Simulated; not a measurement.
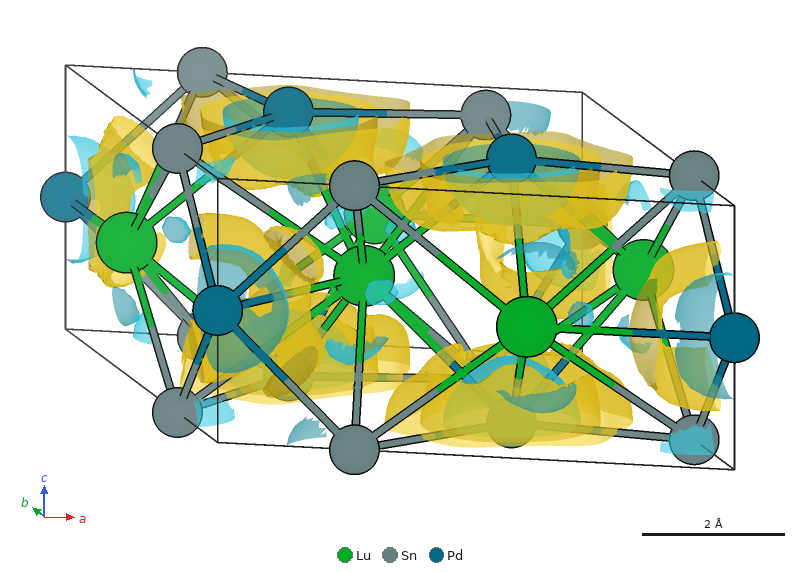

Figure. LuSnPd. Deformation density (self-consistent density less superposed neutral spherical atoms): yellow surfaces at +0.04 and cyan ones at −0.04 e/Å³, in the conventional cell seen slightly off an axis (the regions close to the nuclei are left out). Cores are masked to 1.0 Å (Lu), 0.9 Å (Sn) and 0.9 Å (Pd).

Space group P-62m; the calculation finds a residual pressure of about 3 GPa at this fixed cell. The cell comes from a database of computed structures, not from a measurement.

Method: DFT PBE, scalar-relativistic, plane waves, PAW.

In a PAW calculation such maps are meaningful between the atoms, not at the nuclei.

### What does the deformation density say about the bonding?

Pd–Sn (2.76 Å): Δρ is +0.06 e/Å³ at the midpoint. Lu–Pd (2.98 Å): Δρ is +0.04 e/Å³ at the midpoint. Lu–Sn (3.15 Å): Δρ is about zero at the midpoint. Sn–Sn (3.44 Å): Δρ is +0.009 e/Å³ at the midpoint. Over the whole cell, outside the masked cores, the largest gain, 0.06 e/Å³, lies 1.4 Å from a palladium nucleus and 1.4 Å from a tin one, and the largest loss lies at the edge of the masked core of Pd. The rearranged charge, half the integral of |Δρ|, is about 0.29 e an atom. Bader charges: Lu +1.55, Sn −0.23 and Pd −1.42 to −1.11 e. Among metals such charges hang on how the charge between the atoms is shared out.

### Does the calculation give a gap?

It is metallic at this level of theory.

The run took 2.8 min on 2 threads of Arm Neoverse N1, on a shared host, peak memory 0.88 GiB.
